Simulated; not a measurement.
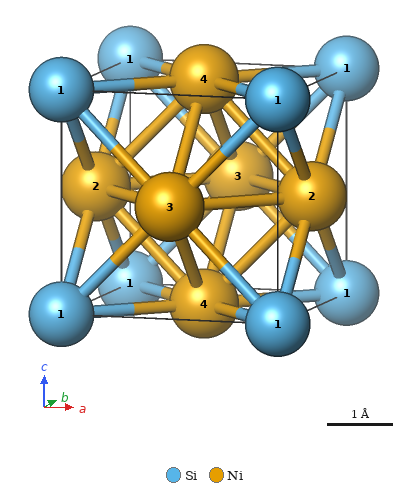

Fig. 1: The starting structure (ball-and-stick view of the cell of the calculation, seen slightly off an axis; atoms are numbered from 1 in the order of the input). Near neighbours in the crystal (not all of them lie inside the picture): Si has 12 Ni at 2.48 Å; Ni has 8 Ni at 2.48 Å and 4 Si at 2.48 Å.

**Geometry relaxation, with input and output: Ni3Si (part 1 of 2)**

The run: geometry relaxation of Ni3Si (4 atoms in the cell). Method and program: DFT PBE, scalar-relativistic, plane waves, PAW, no spin polarisation.

The structure derives from an entry of the Crystallography Open Database. It belongs to a series of runs on one base structure; here: structure reported for this formula (Pm-3m, No. 221). Figures and captions count atoms from 1; the log counts them from 0 in places.

Input file
```yaml
crystal:
  lattice:
    - [3.504893696, 0.0, 0.0]
    - [0.0, 3.504893696, 0.0]
    - [0.0, 0.0, 3.504893696]
  atoms:
    - { symbol: Si, position: [0.0, 0.0, 0.0] }
    - { symbol: Ni, position: [0.0, 0.5, 0.5] }
    - { symbol: Ni, position: [0.5, 0.0, 0.5] }
    - { symbol: Ni, position: [0.5, 0.5, 0.0] }
basis:
  ecutwfc: 420
kpoints:
  mp_grid: { grid: [14, 14, 14] }
hamiltonian:
  xc: pbe
scf:
  occupations: { method: gaussian, width: 0.1 }
output:
  forces: true
  stress: true
  eigenvalues: true
  write_density: true
  write_potential: true
  elf: true
  volumetric_format: npy
relax:
  adjacent_minimum: "off"
  f_tol: 0.01
  max_steps: 80
  cell: { stress_tol: 0.05 }
```

Command:
```bash
dft run input.yaml --threads 1 --pin off --max-ram 2560MiB --backend cpu --events-out ev --progress --plain --runs-dir out
```

Log
```
Engine: dft, aarch64-unknown-linux-gnu
Pseudopotentials: kind: paw
Pseudopotential: Si, paw, valence charge 4, recommended cutoff 420 eV (normal), Si.paw
Pseudopotential: Ni, paw, valence charge 18, recommended cutoff 420 eV (normal), Ni.paw
Functional definition: PBE
  parameter kappa = 0.804
  parameter beta = 0.06672455060314922
  exchange = pbe_x(kappa = kappa, mu = beta*pi^2/3)
  correlation = pbe_c(beta = beta)
Crystal: 4 atoms, lattice volume = 43.055 Å³
Basis set: ecut = 420 eV, 847 PW (Γ), exchange–correlation on 48×48×48 points (8 copies of the dense FFT grid, shifted against one another)
Bands: 35, of which v1, the nominal top of the filled ones, is band 29 counted from 1 (28 counted from 0)
Symmetry: 48 space group operations
Space group: Pm-3m (ITA 221), of the structure as read, at distance tolerance 3.5e-5 Å
k-points: 120 of 2744
Non-local potential: Si, projectors of the file, l = 0: 2, l = 1: 2, l = 2: 2
Non-local potential: Ni, projectors of the file, l = 0: 3, l = 1: 2, l = 2: 3, l = 3: 1
PAW form: soft (Blöchl's): semilocal exchange-correlation on the pseudo side does not see the compensation charge
PAW one-centre angular grid: Si, 110 points (default); XC on 64 Gauss nodes
PAW one-centre angular grid: Ni, 590 points (default); XC on 64 Gauss nodes
Initial density: superposition of atomic densities (neutral atoms: chi_scale 0, normalization atom), corrected by the library's trained network
Initial wavefunctions: pseudopotential atomic-orbital guess
Functional: x = pbe(κ = 0.804, μ = 0.2195149727645171), c = pbe(β = 0.06672455060314922)
SCF iter   1: F=—  HF=-18156.806334 eV  |F-HF|=—  |Δ(HF+E_count)|=         —  Δρ=3.32e-3  dr2=4.73e-3  ethr=1.77e-3  ⟨swp⟩=5.2  Hψ=15030  notcnv=0
preconditioner: auto → Kerker (q_TF=auto, 2.867 Å⁻¹)  [metal: Δε(μ)=0.018 eV  Ē_g=7.363 eV  σ=0.100 eV  W_gap=0.10  n_scr=18 (ndim 8)  ℏωp=33.0 eV  f_vac=0.001  D(μ)=2.01/eV (n_scr^D=18)]
SCF iter   2: F=—  HF=-18156.806289 eV  |F-HF|=—  |Δ(HF+E_count)|=   4.52e-5  Δρ=1.90e-3  dr2=1.76e-3  ethr=8.16e-6  ⟨swp⟩=2.1  Hψ=8032  notcnv=0
SCF iter   3: F=—  HF=-18156.805958 eV  |F-HF|=—  |Δ(HF+E_count)|=   3.30e-4  Δρ=8.62e-4  dr2=3.24e-4  ethr=3.04e-6  ⟨swp⟩=2.2  Hψ=5507  notcnv=0
SCF iter   4: F=—  HF=-18156.805900 eV  |F-HF|=—  |Δ(HF+E_count)|=   5.83e-5  Δρ=3.11e-4  dr2=5.71e-5  ethr=5.59e-7  ⟨swp⟩=1.8  Hψ=5145  notcnv=0
SCF iter   5: F=—  HF=-18156.805822 eV  |F-HF|=—  |Δ(HF+E_count)|=   7.73e-5  Δρ=8.75e-5  dr2=2.66e-6  ethr=9.85e-8  ⟨swp⟩=2.0  Hψ=5361  notcnv=0
SCF iter   6: F=-18156.805822 eV  HF=-18156.805822 eV  |F-HF|=4.61e-8  |Δ(HF+E_count)|=   2.54e-7  Δρ=1.43e-5  dr2=8.35e-8  ethr=1.72e-10  ⟨swp⟩=10.0  Hψ=31429  notcnv=0
SCF 1 converged in 6 iterations: F = -18156.805822 eV  dr2 = 8.35e-8
  greatest PAW one-centre occupation: 1.001 electrons in one spin orbital (limit 2), on the Ni atom at site 2 (counted from 0), in its partial waves of l = 1
relax step   1: F+E_penalty+E_count = -18156.80582219 eV  Δ(F+E_penalty+E_count) = +0.000e0 eV  max|allowed force component| = 5.157e-29 eV/Å  Δτ_max = 0.0000 Å  P = +0.260 GPa  Ω = 43.055 Å³  (6 SCF iters, dr2 threshold 1.00e-7 eV, accepted)
Crystal: 4 atoms, lattice volume = 43.082 Å³
Initial density: handed on by an earlier stage of this run
Initial wavefunctions: those handed on with the density
iter 1 solved again at ethr=5.00e-9 eV; its pass at ethr=3.10e-3 eV (dr2=2.90e-6 eV) is discarded
SCF iter   1: F=—  HF=-18156.805909 eV  |F-HF|=—  |Δ(HF+E_count)|=         —  Δρ=1.06e-4  dr2=2.92e-6  ethr=5.00e-9  ⟨swp⟩=2.0  Hψ=17948  notcnv=0
preconditioner: auto → Kerker (q_TF=auto, 2.867 Å⁻¹)  [metal: Δε(μ)=0.018 eV  Ē_g=7.348 eV  σ=0.100 eV  W_gap=0.10  n_scr=18 (ndim 8)  ℏωp=33.0 eV  f_vac=0.001  D(μ)=2.04/eV (n_scr^D=18)]
SCF iter   2: F=—  HF=-18156.805846 eV  |F-HF|=—  |Δ(HF+E_count)|=   6.29e-5  Δρ=2.80e-5  dr2=2.33e-7  ethr=5.00e-9  ⟨swp⟩=2.6  Hψ=6197  notcnv=0
iter 3 did not close the SCF: its close was put off for the readings that it lacked (scf_convergence_deferred on its scf_iter line)
SCF iter   3: F=-18156.805846 eV  HF=-18156.805846 eV  |F-HF|=1.03e-8  |Δ(HF+E_count)|=   5.62e-8  Δρ=9.80e-6  dr2=3.14e-8  ethr=4.02e-10  ⟨swp⟩=1.2  Hψ=4397  notcnv=0
iter 4 did not close the SCF: its close was put off for the readings that it lacked (scf_convergence_deferred on its scf_iter line)
SCF iter   4: F=-18156.805846 eV  HF=-18156.805846 eV  |F-HF|=4.09e-9  |Δ(HF+E_count)|=   1.80e-9  Δρ=4.47e-6  dr2=7.21e-9  ethr=5.42e-11  ⟨swp⟩=2.0  Hψ=6104  notcnv=0
iter 5 did not close the SCF: its close was put off for the readings that it lacked (scf_convergence_deferred on its scf_iter line)
SCF iter   5: F=-18156.805846 eV  HF=-18156.805846 eV  |F-HF|=2.15e-10  |Δ(HF+E_count)|=   1.31e-9  Δρ=7.23e-7  dr2=2.75e-10  ethr=1.24e-11  ⟨swp⟩=2.0  Hψ=4583  notcnv=0
SCF iter   6: F=-18156.805846 eV  HF=-18156.805846 eV  |F-HF|=1.09e-11  |Δ(HF+E_count)|=  8.37e-11  Δρ=1.84e-7  dr2=8.91e-12  ethr=1.00e-12  ⟨swp⟩=4.9  Hψ=20922  notcnv=0
SCF 2 converged in 6 iterations: F = -18156.805846 eV  dr2 = 8.91e-12
  greatest PAW one-centre occupation: 1.001 electrons in one spin orbital (limit 2), on the Ni atom at site 1 (counted from 0), in its partial waves of l = 1
relax step   2: F+E_penalty+E_count = -18156.80584577 eV  Δ(F+E_penalty+E_count) = -2.358e-5 eV  max|allowed force component| = 1.307e-29 eV/Å  Δτ_max = 0.0000 Å  P = +0.124 GPa  Ω = 43.082 Å³  energy of the carried Pulay correction = -9.016e-6 eV  (6 SCF iters, dr2 threshold 1.69e-7 eV, accepted)
Crystal: 4 atoms, lattice volume = 43.107 Å³
iter 1 solved again at ethr=3.95e-9 eV; its pass at ethr=3.10e-3 eV (dr2=2.29e-6 eV) is discarded
SCF iter   1: F=—  HF=-18156.805911 eV  |F-HF|=—  |Δ(HF+E_count)|=         —  Δρ=9.46e-5  dr2=2.29e-6  ethr=3.95e-9  ⟨swp⟩=2.0  Hψ=17946  notcnv=0
preconditioner: auto → Kerker (q_TF=auto, 2.867 Å⁻¹)  [metal: Δε(μ)=0.018 eV  Ē_g=7.344 eV  σ=0.100 eV  W_gap=0.10  n_scr=18 (ndim 8)  ℏωp=33.0 eV  f_vac=0.001  D(μ)=2.04/eV (n_scr^D=18)]
SCF iter   2: F=—  HF=-18156.805847 eV  |F-HF|=—  |Δ(HF+E_count)|=   6.34e-5  Δρ=2.78e-5  dr2=2.32e-7  ethr=3.95e-9  ⟨swp⟩=2.2  Hψ=6124  notcnv=0
iter 3 did not close the SCF: its close was put off for the readings that it lacked (scf_convergence_deferred on its scf_iter line)
SCF iter   3: F=-18156.805847 eV  HF=-18156.805847 eV  |F-HF|=1.53e-8  |Δ(HF+E_count)|=   7.56e-8  Δρ=8.37e-6  dr2=2.57e-8  ethr=4.01e-10  ⟨swp⟩=1.2  Hψ=4359  notcnv=0
iter 4 did not close the SCF: its close was put off for the readings that it lacked (scf_convergence_deferred on its scf_iter line)
SCF iter   4: F=-18156.805847 eV  HF=-18156.805847 eV  |F-HF|=3.08e-9  |Δ(HF+E_count)|=   4.11e-9  Δρ=3.57e-6  dr2=5.39e-9  ethr=4.43e-11  ⟨swp⟩=2.0  Hψ=5952  notcnv=0
iter 5 did not close the SCF: its close was put off for the readings that it lacked (scf_convergence_deferred on its scf_iter line)
SCF iter   5: F=-18156.805847 eV  HF=-18156.805847 eV  |F-HF|=3.93e-10  |Δ(HF+E_count)|=  6.04e-10  Δρ=7.57e-7  dr2=4.19e-10  ethr=9.30e-12  ⟨swp⟩=2.0  Hψ=4695  notcnv=0
SCF iter   6: F=-18156.805847 eV  HF=-18156.805847 eV  |F-HF|=2.91e-11  |Δ(HF+E_count)|=  1.42e-10  Δρ=1.35e-7  dr2=1.25e-11  ethr=1.00e-12  ⟨swp⟩=5.0  Hψ=22238  notcnv=0
SCF 3 converged in 6 iterations: F = -18156.805847 eV  dr2 = 1.25e-11
relax step   3: F+E_penalty+E_count = -18156.80584723 eV  Δ(F+E_penalty+E_count) = -1.464e-6 eV  max|allowed force component| = 1.012e-29 eV/Å  Δτ_max = 0.0000 Å  P = +0.001 GPa  Ω = 43.107 Å³  energy of the carried Pulay correction = -1.731e-5 eV  (6 SCF iters, accepted)
Initial wavefunctions: pseudopotential atomic-orbital guess (no wavefunctions were taken with the density)
iter 1 solved again at ethr=2.45e-7 eV; its pass at ethr=3.10e-3 eV (dr2=1.42e-4 eV) is discarded
SCF iter   1: F=—  HF=-18156.805926 eV  |F-HF|=—  |Δ(HF+E_count)|=         —  Δρ=2.61e-6  dr2=1.13e-9  ethr=2.45e-7  ⟨swp⟩=3.0  Hψ=26328  notcnv=0
eigensolver tolerance schedule: the retry pair's looser diagonalisation over-reported the residual by 125140.61 of it (diagonalisation noise at an unbounded share of the residual, at the tolerance the schedule requests for it); recorded, not acted on — ethr = c·dr2/N_el stays at c = 1.0e-1
SCF iter   2: F=—  HF=-18156.805864 eV  |F-HF|=—  |Δ(HF+E_count)|=   6.21e-5  Δρ=1.10e-6  dr2=1.73e-10  ethr=1.95e-12  ⟨swp⟩=3.4  Hψ=11341  notcnv=0
SCF iter   3: F=—  HF=-18156.805864 eV  |F-HF|=—  |Δ(HF+E_count)|=  1.06e-10  Δρ=9.93e-7  dr2=2.64e-10  ethr=1.00e-12  ⟨swp⟩=2.5  Hψ=6939  notcnv=0
iter 4 did not close the SCF: its close was put off for the readings that it lacked (scf_convergence_deferred on its scf_iter line)
SCF iter   4: F=-18156.805864 eV  HF=-18156.805864 eV  |F-HF|=3.64e-12  |Δ(HF+E_count)|=  3.64e-11  Δρ=2.05e-7  dr2=6.16e-12  ethr=1.00e-12  ⟨swp⟩=1.5  Hψ=4467  notcnv=0
iter 5 did not close the SCF: its close was put off for the readings that it lacked (scf_convergence_deferred on its scf_iter line)
SCF iter   5: F=-18156.805864 eV  HF=-18156.805864 eV  |F-HF|=3.64e-12  |Δ(HF+E_count)|=    0.00e0  Δρ=1.03e-7  dr2=3.23e-12  ethr=1.00e-12  ⟨swp⟩=1.0  Hψ=4200  notcnv=0
iter 6 did not close the SCF: its close was put off for the readings that it lacked (scf_convergence_deferred on its scf_iter line)
SCF iter   6: F=-18156.805864 eV  HF=-18156.805864 eV  |F-HF|=3.64e-12  |Δ(HF+E_count)|=  7.28e-12  Δρ=7.85e-8  dr2=1.77e-12  ethr=1.00e-12  ⟨swp⟩=1.0  Hψ=4200  notcnv=0
iter 7 did not close the SCF: its close was put off for the readings that it lacked (scf_convergence_deferred on its scf_iter line)
SCF iter   7: F=-18156.805864 eV  HF=-18156.805864 eV  |F-HF|=0.00e0  |Δ(HF+E_count)|=  7.28e-12  Δρ=3.86e-8  dr2=4.16e-13  ethr=1.00e-12  ⟨swp⟩=1.0  Hψ=4200  notcnv=0
SCF iter   8: F=-18156.805864 eV  HF=-18156.805864 eV  |F-HF|=0.00e0  |Δ(HF+E_count)|=  3.64e-12  Δρ=4.53e-9  dr2=5.39e-15  ethr=1.00e-12  ⟨swp⟩=3.1  Hψ=15916  notcnv=0
SCF 4 converged in 8 iterations: F = -18156.805864 eV  dr2 = 5.39e-15
relax step   4: F+E_penalty+E_count = -18156.80586401 eV  Δ(F+E_penalty+E_count) = -1.678e-5 eV  max|allowed force component| = 1.111e-29 eV/Å  Δτ_max = 0.0000 Å  P = +0.000 GPa  Ω = 43.107 Å³  stress off target by 1.49e-4 GPa  SCF on the basis re-selected at this cell (its energy is not comparable with the rows above)  (8 SCF iters)
```

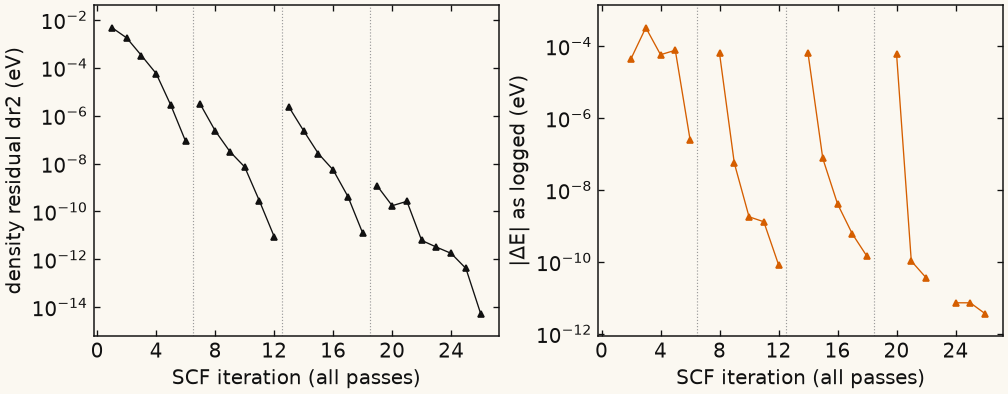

Fig. 2: Convergence of the self-consistent field: density residual dr2 and size of the energy change against the SCF iteration. The dotted lines part the SCF passes of the relaxation: geometry steps, rejected trials and re-solves on a re-selected basis. The passes take 6, 6, 6 and 8 iterations.

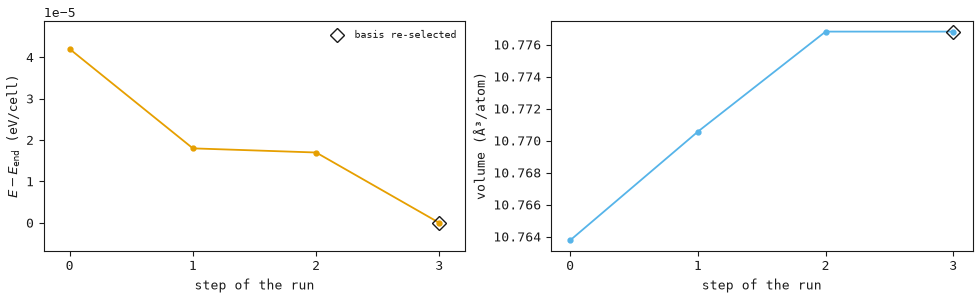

Fig. 3: Progress of the relaxation, step by step (the first geometry is step 0 here and step 1 in the log). The atoms keep their places relative to the cell (all moves are under 0.005 Å). Cell: a = b = c 3.505 → 3.506 Å (0.0 %). Volume +0.1 %. The space group stays Pm-3m (No. 221). Over 2 geometry steps the energy falls by next to nothing (0.0 meV per cell of the calculation). All forces vanish by symmetry, so only the cell relaxes. Pressure: 0.26 GPa at the start and 0.00 GPa at the end. A last SCF at the same geometry on a re-selected plane-wave basis shifts the energy by next to nothing (0.0 meV per cell of the calculation).

Cost: the PBE cell relaxation behind this (4 atoms in its input) needed 74 s of wall time on one thread of Arm Neoverse N1, with a peak memory of 0.42 GiB. The host was shared, and the program was a development build.
